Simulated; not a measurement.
A series of calculations on SnS

### Relaxation

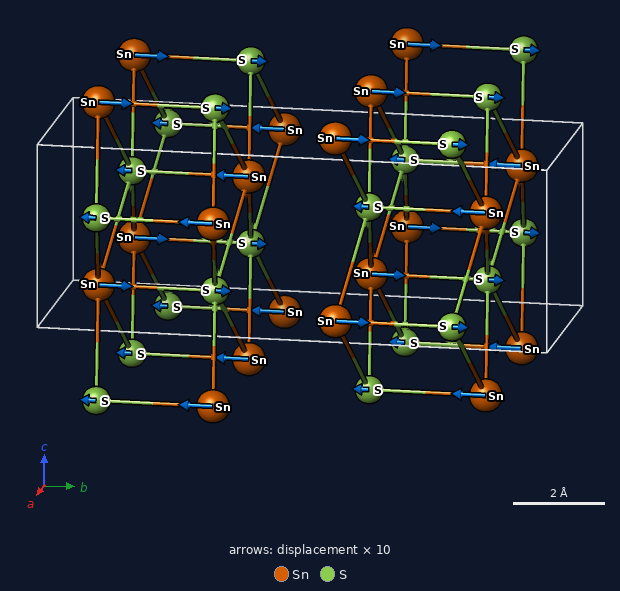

This is a relaxation of crystalline SnS (set up in Cmcm). The starting structure is drawn; blue arrows show the displacements, magnified 10 times.

A ball-and-stick model of the conventional cell (2 times the calculation's cell), seen slightly off an axis. Lengths and directions refer to the drawn axes.

Case: the database's cell, atoms relaxed.

The calculation used an electronic-structure code, DFT PBE+D3(BJ), scalar-relativistic, plane waves, PAW.

Input file:
```yaml
crystal:
  lattice:
    - [2.074, -5.74, 0.0]
    - [2.074, 5.74, 0.0]
    - [0.0, 0.0, 4.177]
  atoms:
    - { symbol: Sn, position: [0.88, 0.12, 0.25] }
    - { symbol: Sn, position: [0.12, 0.88, 0.75] }
    - { symbol: S, position: [0.651, 0.349, 0.25] }
    - { symbol: S, position: [0.349, 0.651, 0.75] }
basis:
  ecutwfc: 420
kpoints:
  mp_grid: { grid: [10, 10, 8] }
hamiltonian:
  xc: pbe
  dispersion: d3bj
scf:
  occupations: { method: gaussian, width: 0.02 }
output:
  forces: true
  stress: true
  eigenvalues: true
relax:
  adjacent_minimum: "off"
  f_tol: 0.01
  max_steps: 40
```

Run as
```bash
dft run input.yaml --threads 1 --pin off --max-ram 2560MiB --backend cpu --events-out ev --progress --plain --runs-dir out
```

> Which element moves most?

Tin: up to 0.081 Å, against 0.041 Å for sulfur.

> What did the optimiser do to the structure, and how much energy did it gain?

The energy falls by 7.9 meV per atom in 1 accepted move (2 points after the start). Largest force component: 0.42 eV/Å at the start, 0.0096 eV/Å at the end. The line search rejected the trial step at point 1 of the run, counted from 0. The largest moves, 0.081 Å, are those of Sn1 and Sn2. Sn2 goes along −b. By element the largest moves are Sn 0.081 Å, S 0.041 Å. The cell doesn't change. Among the contacts that change: Sn1–S3 2.629 → 2.588 Å, Sn1–S4 2.965 → 2.953 Å. Among the angles between lasting bonds that change: S4–Sn1–S4 166.2° → 170.9°, Sn1–S4–Sn1 166.2° → 170.9°, S3–Sn1–S4 83.1° → 85.5°. The space group stays Cmcm (No. 63). The run took 68 s on 1 thread of Arm Neoverse V1, with other jobs on the host, peak memory 0.57 GiB.

### Relaxation

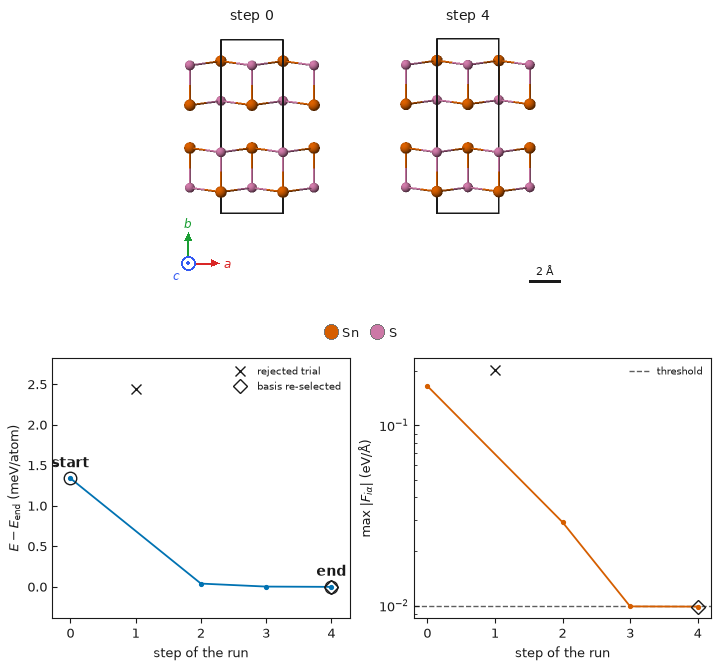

First and last geometry of a relaxation of a crystal of SnS (set up in Cmcm), with the history of the run. The picture is a ball-and-stick view of the conventional cell (2 times the calculation's cell), seen along the c axis. Lengths and directions refer to the drawn axes.

Case: volume × 1.03, shape and atoms relaxed.

Computed with DFT PBE+D3(BJ), scalar-relativistic, plane waves, PAW.

Input
```yaml
crystal:
  lattice:
    - [2.0475219079, -5.7287993036, 0.0]
    - [2.0475219079, 5.7287993036, 0.0]
    - [0.0, 0.0, 4.1015928934]
  atoms:
    - { symbol: Sn, position: [0.8768307905, 0.1231692095, 0.25] }
    - { symbol: Sn, position: [0.1231692095, 0.8768307905, 0.75] }
    - { symbol: S, position: [0.6478331951, 0.3521668049, 0.25] }
    - { symbol: S, position: [0.3521668049, 0.6478331951, 0.75] }
basis:
  ecutwfc: 420
kpoints:
  mp_grid: { grid: [10, 10, 10] }
hamiltonian:
  xc: pbe
  dispersion: d3bj
scf:
  occupations: { method: gaussian, width: 0.02 }
output:
  forces: true
  stress: true
  eigenvalues: true
relax:
  adjacent_minimum: "off"
  f_tol: 0.01
  max_steps: 30
  cell: { stress_tol: 0.1, fix: [volume] }
```

Run as
```bash
dft run input.yaml --threads 1 --pin off --max-ram 2560MiB --backend cpu --events-out ev --progress --plain --runs-dir out
```

**What do the curves and the structures tell?**

It converged. Over 2 accepted moves (4 points after the start) the energy falls by 1.3 meV per atom. The largest force component goes from 0.17 to 0.0099 eV/Å. The pressure goes from −1.70 to −1.07 GPa. The line search rejected the trial step at point 1 of the run, counted from 0. The SCF was repeated once at an unchanged geometry on a basis and grid sized afresh for the cell, which shifted the energy by less than 0.05 meV per atom at most. The largest moves relative to the cell, 0.022 Å, are those of Sn1 and Sn2. Sn1 goes along +b. By element the largest moves are Sn 0.022 Å, S 0.018 Å. The drawn cell changes at constant volume: a 4.095 → 4.084 Å (−0.3 %), b 11.458 → 11.523 Å (+0.6 %), c 4.102 → 4.089 Å (−0.3 %). Among the contacts that change: Sn1–S3 2.624 → 2.599 Å, Sn1–S4 2.912 → 2.903 Å. The space group stays Cmcm (No. 63). Cost: 2.3 min on 1 thread of Arm Neoverse V1 (shared host), peak memory 0.62 GiB.

### A change

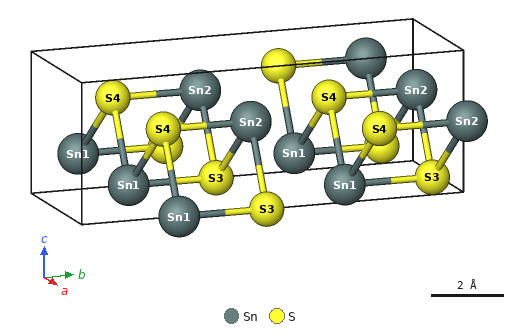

This is crystalline SnS (set up in Cmcm). The picture is a ball-and-stick view of the conventional cell (2 times the calculation's cell), repeated 2 × 1 × 1 with one cell outlined, seen slightly off an axis. Lengths and directions refer to the drawn axes.

Theory: DFT PBE+D3(BJ), scalar-relativistic, plane waves, PAW. (plane-wave cutoff 420 eV; k-point mesh 10 × 10 × 10; occupations gaussian; smearing width 0.02 eV; no spin polarisation)

Change: The volume is changed by −3.0 %. The cell's shape and the atoms are relaxed at that volume.

**What is the effect?**

Cell: a 4.055 → 4.028 Å (−0.7 %), b 11.345 → 11.174 Å (−1.5 %), c 4.061 → 4.027 Å (−0.9 %). Volume −3.0 %. The largest moves relative to the cell, 0.019 Å, are those of Sn1 and Sn2. Sn1 goes along −b. By element the largest moves are Sn 0.019 Å, S 0.017 Å. Some distances before and after: S–Sn 2.883 → 2.861 Å. The space group stays Cmcm (No. 63). The energy rises by 2.9 meV per atom. Pressure: 0.0 GPa before, 1.4 GPa after.

The changed structure in the same view:

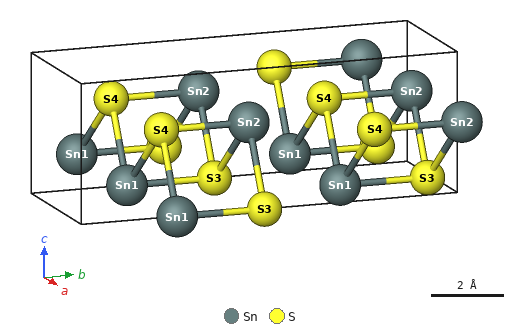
